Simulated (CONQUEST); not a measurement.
# Density-of-states run, with input and output: MoSi2

- system: MoSi2 (I4/mmm, 6 atoms in the cell)
- method: Kohn-Sham DFT of a periodic cell, SOGGA, PseudoDojo NC PBEsol, no spin polarisation (CONQUEST 1.3)

The structure derives from an entry of the Crystallography Open Database.

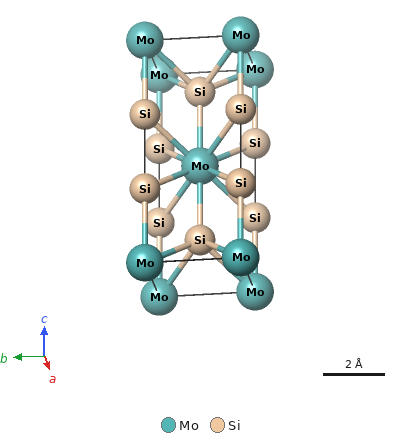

Fig. 1: The structure as given in the input (ball-and-stick view of the cell of the calculation, seen at an oblique angle).

**Input file**
```
IO.Title Si2Mo
IO.Coordinates coords.dat
IO.FractionalAtomicCoords T
IO.Iprint 2
IO.Iprint_init 1
General.NumberOfSpecies 2
General.PseudopotentialType hamann
General.DistanceUnits A
General.FunctionalType -150130
General.DifferentFunctional T
AtomMove.TypeOfRun static
AtomMove.FullStress T
Grid.GridCutoff 100
DM.SolutionMethod diagon
Diag.MPMesh T
Diag.GammaCentred T
Diag.MPMeshX 4
Diag.MPMeshY 4
Diag.MPMeshZ 2
Diag.kT 0.00183747
minE.SCTolerance 1e-6
Diag.SmearingType 1
Diag.MPOrder 2
SC.MaxIters 100
IO.AtomChargeOutput T
SC.LinearMixingFactor 0.9
IO.writeDOS T
IO.write_proj_DOS T
IO.DumpChargeDensity T
IO.DumpTotPot T
%block ChemicalSpeciesLabel
1 95.940 Mo
2 28.090 Si
%endblock
```

Launch command:
```bash
Conquest, then PostProcessCQ with the Process lines added to Conquest_input
```

**The program's output**
```
Simulation cell dimensions:     3.2000 A  x     3.2000 A  x     7.8610 A

      Atomic coordinates (A )
         Atom         X         Y         Z  Species
            1    0.0000    0.0000    0.0000        1
            2    3.0236    3.0236    7.4276        1
            3    0.0000    0.0000    9.9084        2
            4    3.0236    3.0236    2.4808        2
            5    0.0000    0.0000    4.9468        2
            6    3.0236    3.0236   12.3743        2

         Monkhorst-Pack mesh:   4 x   4 x   2 gamma-centred
        This calculation includes non-local pseudopotentials,
         with a maximum core radius of      7.91802317

    Job title: Si2Mo
    Job to be run: static calculation

    Ground state search:
      Support functions represented with PAO basis
      1:1 PAO to SF mapping
      Non-spin-polarised electrons
      Solving for the K matrix using diagonalisation
      Using order  2 Methfessel-Paxton smearing

    Integration grid size:     32 x   32 x   72

    Integration grid spacing:  0.100 A  x 0.100 A  x 0.109 A

    Number of species:  2
    --------------------------------------------------------
    |   #  mass (au)  Charge (e)  SF Rad (A )  NSF  Label  |
    --------------------------------------------------------
    |   1     95.940      14.000        4.367   19  Mo     |
    |   2     28.090       4.000        3.930   13  Si     |
    --------------------------------------------------------
          SCF tolerance:                 0.00000100
          SCF iterations:               100

    LibXC version:  6. 2. 2
    Using the GGA functional Second-order generalized gradient approximation
    Using the GGA functional Perdew, Burke & Ernzerhof

           radial cut-off to be used is taken to be max PAO cut-off radius for this species:    7.918023

           greatest ang. mom. for making density from PAOs:  2

           radial cut-off to be used is taken to be max PAO cut-off radius for this species:    7.035999

           greatest ang. mom. for making density from PAOs:  2
    Minimum blocs/proc is     1152. Maximum blocs/proc is     1152
    set_atom_dens: In set_atomic_density, electrons :      44.000000000000
 matrix_size & matrix_size_padH =           90          90

    Screened ion int: energy:    -121.640629477447 Ha

    new_SC_potl: Starting.  Tolerance:  0.10000E-05

    PulayMixSC: Starting Pulay mixing, A_up =  0.900 A_dn =  0.900
    PulayMixSC: Spin non-polarised calculation.
          Harris-Foulkes Energy            :      -157.496594205539310 Ha
          GroundState Energy (kT --> 0)    :      -157.496570351706424 Ha
          Free Energy (E-TS)               :      -157.496562400428814 Ha
          DFT Total Energy                 :      -157.256713612715572 Ha
          Total number of electrons        :        44.000000000000348
    PulayMixSC: Pulay iteration     1 residual:              0.45836E-02
          Harris-Foulkes Energy            :      -157.851372097946864 Ha
          GroundState Energy (kT --> 0)    :      -157.851374889337905 Ha
          Free Energy (E-TS)               :      -157.851375819801575 Ha
          DFT Total Energy                 :      -155.874134438251531 Ha
          Total number of electrons        :        44.000021077841481
    PulayMixSC: Pulay iteration     2 residual:              0.10496E-01
          Harris-Foulkes Energy            :      -157.442389154213060 Ha
          GroundState Energy (kT --> 0)    :      -157.442385800244693 Ha
          Free Energy (E-TS)               :      -157.442384682255209 Ha
          DFT Total Energy                 :      -157.360662293662330 Ha
          Total number of electrons        :        44.000033606345646
    PulayMixSC: Pulay iteration     3 residual:              0.20168E-02
          Harris-Foulkes Energy            :      -157.423950609390886 Ha
          GroundState Energy (kT --> 0)    :      -157.423978652036737 Ha
          Free Energy (E-TS)               :      -157.423987999585364 Ha
          DFT Total Energy                 :      -157.422134973896306 Ha
          Total number of electrons        :        44.000035684500176
    PulayMixSC: Pulay iteration     4 residual:              0.32326E-03
          Harris-Foulkes Energy            :      -157.423200529494238 Ha
          GroundState Energy (kT --> 0)    :      -157.423223536944619 Ha
          Free Energy (E-TS)               :      -157.423231206094755 Ha
          DFT Total Energy                 :      -157.423171256058708 Ha
          Total number of electrons        :        44.000036302291939
    PulayMixSC: Pulay iteration     5 residual:              0.90160E-04
          Harris-Foulkes Energy            :      -157.423183466888872 Ha
          GroundState Energy (kT --> 0)    :      -157.423212537646236 Ha
          Free Energy (E-TS)               :      -157.423222227898663 Ha
          DFT Total Energy                 :      -157.423170633886599 Ha
          Total number of electrons        :        44.000034010759883
    PulayMixSC: Pulay iteration     6 residual:              0.52294E-04
          Harris-Foulkes Energy            :      -157.423183924787224 Ha
          GroundState Energy (kT --> 0)    :      -157.423208172054132 Ha
          Free Energy (E-TS)               :      -157.423216254476444 Ha
          DFT Total Energy                 :      -157.423183729551369 Ha
          Total number of electrons        :        44.000035544291180
    PulayMixSC: Pulay iteration     7 residual:              0.77488E-05
          Harris-Foulkes Energy            :      -157.423182909582266 Ha
          GroundState Energy (kT --> 0)    :      -157.423207565765949 Ha
          Free Energy (E-TS)               :      -157.423215784493863 Ha
          DFT Total Energy                 :      -157.423182903130339 Ha
          Total number of electrons        :        44.000037885687583
    PulayMixSC: Pulay iteration     8 residual:              0.66205E-06
    PulayMixSC: Reached SCF tolerance of  0.66205E-06 after      8 iterations
      | Number of electrons      =        44.000038
      |* band energy as 2Tr[K.H] =       -38.798645769845862 Ha
      |  screened ion-ion energy =      -121.640629477447277 Ha
      |  Ha correction           =         1.669679374214525 Ha
      |  XC correction           =         1.346430865150506 Ha
      | GS Energy with kT -> 0   =      -157.423207565765949 Ha
      | Free Energy as E-TS      =      -157.423215784493863 Ha
      |* Harris-Foulkes energy   =      -157.423182909582266 Ha
      |* DFT total energy        =      -157.423182903130339 Ha
      |  estimated accuracy      =        -0.000000006451927 Ha
    get_E_and_F: Change in energy during last step of electronic optimisation:  0.10152E-05

    BIBLIOGRAPHY: Please consider citing the following references in the conquest.bib file

    CONQUEST:         Bowler2002pt, Miyazaki2004, Nakata2020
    Basis:            Bowler2019
    DM:               Bowler:2006xr
    Pseudopotentials: Hamann2013, Bowler2019
    XC references from LibXC:
      J. P. Perdew, K. Burke, and M. Ernzerhof.,  Phys. Rev. Lett. 77, 3865 (1996)

    Warnings written to file Conquest_warnings; please check
```

**File coords.dat**
```
    3.2000000000     0.0000000000     0.0000000000
    0.0000000000     3.2000000000     0.0000000000
    0.0000000000     0.0000000000     7.8610000000
6
  0.0000000000   0.0000000000   0.0000000000 1 T T T
  0.5000000000   0.5000000000   0.5000000000 1 T T T
  0.0000000000   0.0000000000   0.6670000000 2 T T T
  0.5000000000   0.5000000000   0.1670000000 2 T T T
  0.0000000000   0.0000000000   0.3330000000 2 T T T
  0.5000000000   0.5000000000   0.8330000000 2 T T T
```

**File PostProcessCQ.log**
```
CONQUEST charge density conversion and STM image simulation

D. R. Bowler (UCL) and A. Nakata (NIMS)

  Creating projected density of states (pDOS); also generating DOS

  Calculating density of states (DOS)
    Reading k-points from eigenvalues file, not setting from input file
    Fermi level:     -0.20730 Ha   (=    -5.641 eV)
  Reading bands between   -0.100E+13Ha and    0.100E+13Ha
  Bands     1 to    90 were written out by CONQUEST
  DOS lower limit set by user:     -0.80730 Ha
  DOS upper limit set by user:      0.19270 Ha
  Sigma set by user:     0.003000 Ha
  Dividing DOS into   301 bins of width     0.003413 Ha
 iDOS_low is    8.0000000000000000
  DOS between      -0.819 Ha and Ef integrates to       28.000 electrons
  DOS between      -0.819 Ha and       0.205 Ha integrates to       61.410 electrons

  Calculating projected density of states (DOS)
    Resolving in l
    Producing pDOS for all atoms in cell
  Opening block file: hilbert_make_blk.dat
  Original run on        1 processors
  Results of integrating pDOS between      -0.819 and       0.205 Ha (electrons per atom).
       Atom       Total        l=0        l=1        l=2
          1       5.397     -0.262      0.691      4.969
          2       5.397     -0.262      0.691      4.969
          3       4.301      1.375      2.131      0.796
          4       4.301      1.375      2.131      0.796
          5       4.301      1.375      2.131      0.796
          6       4.301      1.375      2.131      0.796
  Integrated pDOS:      28.000 electrons
```

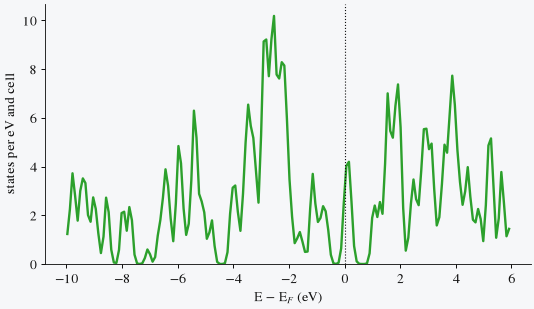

Fig. 2: Density of states from the levels on the mesh of the run, whose fine structure reflects that mesh, with energies from the Fermi level of the run. At the top of the window the curve may fall because the computed bands end.

**Key numbers**

```csv
quantity,value
outcome,converged
space group (tolerance 0.01 Å),I4/mmm (139)
electrons treated,44
free energy,−4283.7039 eV
Fermi energy of the self-consistent step,−5.641 eV
gap on the k-point mesh,none (metallic)
hardware,"1 thread of Intel Xeon @ 2.50GHz (Skylake/Cascade Lake), 16 GiB of memory available, shared host"
wall time,75 s
peak memory,0.78 GiB
```

**Notes**

Settings noted for this run: SC.LinearMixingFactor set to 0.9. The settings depart from the standard set-up of this series, which can bear on the numbers. Further notes kept with the run: read_and_write: Functional in input file differs to pseudopotential but proceeding: -150130 -116133. Points of doubt noted for this run: output prints bohr positions as angstrom; potential of other functional.
